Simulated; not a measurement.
## Energy of InSe along a shift of atoms along one path

System: InSe (4 atoms in the cell).
Method: DFT PBE, scalar-relativistic, plane waves, PAW, PAW set soft_1, no spin polarisation.

The 5 runs differ only in the geometry, by a shift of atoms along one path in a fixed cell. The shift s is measured from run 3: In1 moves along the Cartesian direction (−0.11, 0.00, −0.99), and In2, Se3 and Se4 with it in fixed proportion. The structure derives from an entry of the Crystallography Open Database.

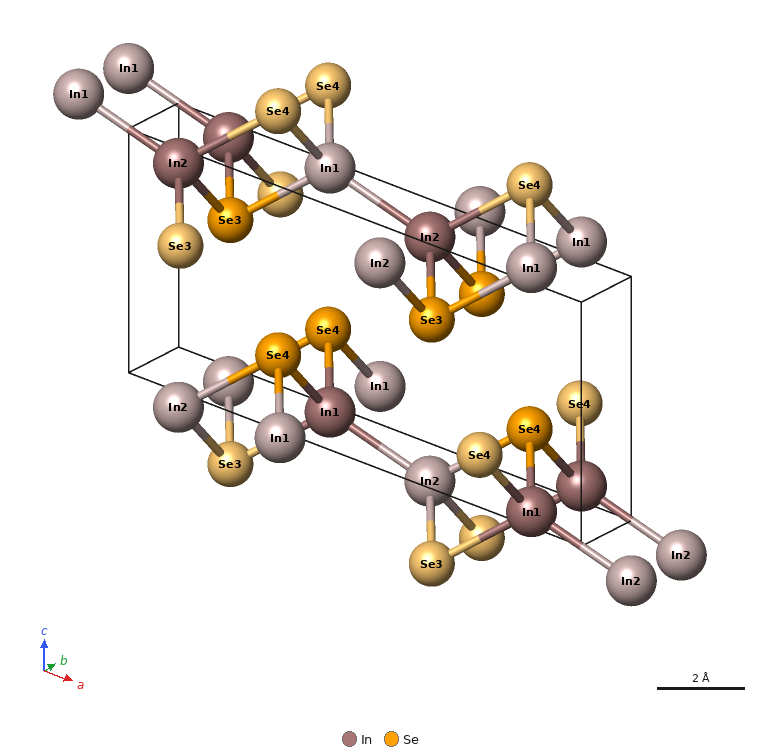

Figure 1. The structure of run 3 (ball-and-stick view of the cell 2 times as large as that of the calculation, set on its symmetry axes, seen slightly off an axis; neighbours outside the cell are drawn fainter; atoms are numbered from 1 in the order of the input). An atom can appear more than once, as a periodic image.

## Input of run 3
```yaml
crystal:
  lattice:
    - [5.7418854575, -2.0623790766, -0.1306417848]
    - [5.7418854575, 2.0623790766, -0.1306417848]
    - [-1.6623467844, 0.0, 5.4603689881]
  atoms:
    - { symbol: In, position: [0.8898328029, 0.8898328029, 0.0632303726] }
    - { symbol: In, position: [0.1101671971, 0.1101671971, 0.9367696274] }
    - { symbol: Se, position: [0.66963298, 0.66963298, 0.6935576746] }
    - { symbol: Se, position: [0.33036702, 0.33036702, 0.3064423254] }
basis:
  ecutwfc: 420
kpoints:
  mp_grid: { grid: [8, 8, 6] }
hamiltonian:
  xc: pbe
  pseudopotentials: { kind: paw, paw: { folder: soft_1 } }
scf:
  occupations: { method: gaussian, width: 0.05 }
output:
  forces: true
  stress: true
  eigenvalues: true
```

Command:
```bash
dft run input.yaml --threads 2 --pin off --max-ram 4096MiB --backend cpu --events-out ev --progress --plain --runs-dir out
```

Lattice vectors (Å) and fractional positions of run 3:
```
   5.741885   -2.062379   -0.130642
   5.741885    2.062379   -0.130642
  -1.662347    0.000000    5.460369
In  0.889833  0.889833  0.063230
In  0.110167  0.110167  0.936770
Se  0.669633  0.669633  0.693558
Se  0.330367  0.330367  0.306442
```

Run 2 differs from it as follows:
```diff
-    - { symbol: In, position: [0.8898328029, 0.8898328029, 0.0632303726] }
-    - { symbol: In, position: [0.1101671971, 0.1101671971, 0.9367696274] }
-    - { symbol: Se, position: [0.66963298, 0.66963298, 0.6935576746] }
-    - { symbol: Se, position: [0.33036702, 0.33036702, 0.3064423254] }
+    - { symbol: In, position: [0.8917646502, 0.8917646502, 0.0731573398] }
+    - { symbol: In, position: [0.1082353498, 0.1082353498, 0.9268426602] }
+    - { symbol: Se, position: [0.6729366965, 0.6729366965, 0.691909117] }
+    - { symbol: Se, position: [0.3270633035, 0.3270633035, 0.308090883] }
```

## Results, with one run withheld

| run | shift s of In1 (Å) | free energy per atom, from the lowest run given (meV) | pressure (GPa) | gap on the mesh (eV) | force along the path (eV/Å) |
| --- | --- | --- | --- | --- | --- |
| 1 | −0.1080 | 14.14 | −0.73 | 0.90 | 0.805 |
| 2 | −0.0540 | ? | ? | ? | ? |
| 3 | 0.0000 | 0.00 | −0.21 | 1.04 | 0.253 |
| 4 | 0.1620 | 4.77 | 0.33 | 1.11 | −0.469 |
| 5 | 0.2160 | 12.58 | 0.42 | 1.09 | −0.688 |

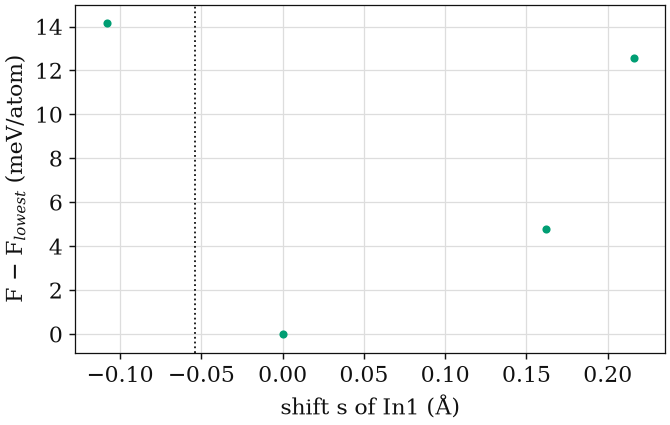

Figure 2. Free energy per atom of the runs given; the dotted line marks run 2.

Estimate the energy of run 2 from the others.

A quadratic polynomial in the coordinate, fitted to the 4 runs given, misses them by at most 0.24 meV per atom. With x = s − 0.0675, it reads F = −1.7109 + 11.435 x + 577.85 x² (meV per atom). At run 2 it gives 5.43 meV per atom, and the run itself gives 5.21. The slope of the fit gives a force −dF/ds of 0.516 eV/Å along the path (summed over the atoms that move), and the printed forces give 0.521 eV/Å. The fit has its minimum at s = 0.0576 Å. The gap on the mesh lies between 0.90 eV (run 1) and 1.11 eV (run 4); run 2 has 0.98 eV. These are gaps of this functional on this mesh, which can miss the band edges; they aren't the measured gap.

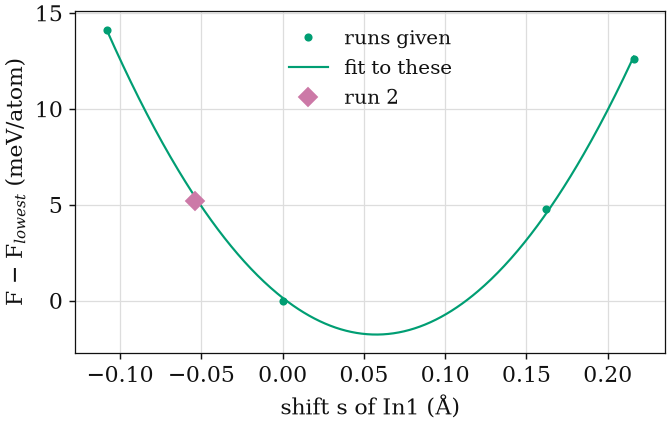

Figure 3. The fit and the withheld run.

## Output, shortened to warnings, some set-up lines, iterations and results (run 2)
```
Basis set: ecut = 420 eV, 2513 PW (Γ), exchange–correlation on 90×90×80 points (8 copies of the dense FFT grid, shifted against one another)
Symmetry: 4 space group operations
k-points: 114 of 384
Initial density: superposition of atomic densities (chi_scale 0.1, normalization cell, long waves kept (reshape's long-wave potential 0.05 eV rms))
[...]
SCF iter   1: F=—  HF=-22136.990993 eV  |F-HF|=—  |Δ(HF+E_count)|=         —  Δρ=3.85e-2  dr2=3.66e0  ethr=3.10e-3  ⟨swp⟩=6.6  Hψ=16683  notcnv=0
SCF iter   2: F=—  HF=-22136.056421 eV  |F-HF|=—  |Δ(HF+E_count)|=   9.35e-1  Δρ=1.56e-2  dr2=3.26e-1  ethr=3.10e-3  ⟨swp⟩=4.0  Hψ=8088  notcnv=0  defer=170
SCF iter   3: F=—  HF=-22135.948959 eV  |F-HF|=—  |Δ(HF+E_count)|=   1.07e-1  Δρ=6.74e-3  dr2=5.63e-2  ethr=5.62e-4  ⟨swp⟩=2.3  Hψ=7757  notcnv=0  defer=69
SCF iter   4: F=—  HF=-22135.939220 eV  |F-HF|=—  |Δ(HF+E_count)|=   9.74e-3  Δρ=1.35e-3  dr2=4.55e-3  ethr=9.70e-5  ⟨swp⟩=2.0  Hψ=7613  notcnv=0  defer=69
SCF iter   5: F=—  HF=-22135.940068 eV  |F-HF|=—  |Δ(HF+E_count)|=   8.48e-4  Δρ=6.18e-4  dr2=5.48e-4  ethr=7.84e-6  ⟨swp⟩=2.0  Hψ=7113  notcnv=0  defer=69
SCF iter   6: F=—  HF=-22135.940859 eV  |F-HF|=—  |Δ(HF+E_count)|=   7.91e-4  Δρ=1.54e-4  dr2=4.38e-5  ethr=9.44e-7  ⟨swp⟩=2.0  Hψ=4833  notcnv=0  defer=69
SCF iter   7: F=—  HF=-22135.940926 eV  |F-HF|=—  |Δ(HF+E_count)|=   6.73e-5  Δρ=4.19e-5  dr2=2.25e-6  ethr=7.55e-8  ⟨swp⟩=2.0  Hψ=6015  notcnv=0  defer=69
SCF iter   8: F=—  HF=-22135.940935 eV  |F-HF|=—  |Δ(HF+E_count)|=   8.52e-6  Δρ=7.40e-6  dr2=1.03e-7  ethr=3.88e-9  ⟨swp⟩=3.0  Hψ=6856  notcnv=0  defer=69
SCF iter   9: F=-22135.940935 eV  HF=-22135.940935 eV  |F-HF|=1.53e-8  |Δ(HF+E_count)|=   2.17e-7  Δρ=2.09e-6  dr2=6.37e-9  ethr=1.72e-10  ⟨swp⟩=8.5  Hψ=17758  notcnv=0
SCF 1 converged in 9 iterations: F = -22135.940935 eV  dr2 = 6.37e-9
SCF converged after 9 iterations
Free energy (F): -22135.940935 eV
Harris-Foulkes:  -22135.940935 eV  (|F-HF|=1.53e-8)
Internal energy: -22135.940935 eV  (E = F + TS)
E sigma→0 (E₀):  -22135.940935 eV
Fermi energy:    6.338931 eV
--- Per-component energies (eV) ---
  E_band       = -975.203107
  E_kinetic    = 654.927082
  E_local      = -8668.648607  (includes V_loc(G=0)·N_el)
  E_nonlocal   = -54.215286
  E_hartree    = 4190.379318
  E_xc         = -454.476612
  E_vxc        = -357.225227  (∫ρ·V_xc dr)
  E_paw        = -12678.859640  (= ΣΔE_a)
  E_vpaw       = -930.800560  (= ΣTr[D̂ρ^β])
  E_aug_tail   = -0.000461  (compensation charges beyond the density's cutoff)
  E_ewald      = -5125.046730
  E_smearing   = -0.000000  (= −TS)
  E_closure    = 0.000000  (closes the sum)
  Σ components = -22135.940935   (vs F -22135.940935, Δ=0.00e0)
--- Forces (eV/Å), atoms counted from 1 ---
  atom   1  In    -0.01094433     0.00000000    -0.17847874
  atom   2  In     0.01094433    -0.00000000     0.17847874
  atom   3  Se    -0.10079563    -0.00000000     0.03334475
  atom   4  Se     0.10079563     0.00000000    -0.03334475
  max |Σ_I F_I| component: 2.78e-17 eV/Å
--- Stress (GPa, compression-positive) ---
       -0.798251      -0.000000       0.217373
       -0.000000      -0.347308       0.000000
        0.217373       0.000000      -0.230490
  P = ⅓ Tr σ = -0.4587 GPa (-4.587 kbar)
```

Time and hardware: 5 timed runs behind this (PBE single point; inputs of 4 atoms) took 26 to 31 s of wall time each (median 28 s), on 2 threads of Arm Neoverse N1. The hosts were shared, so the times are rough. The program was a development build.
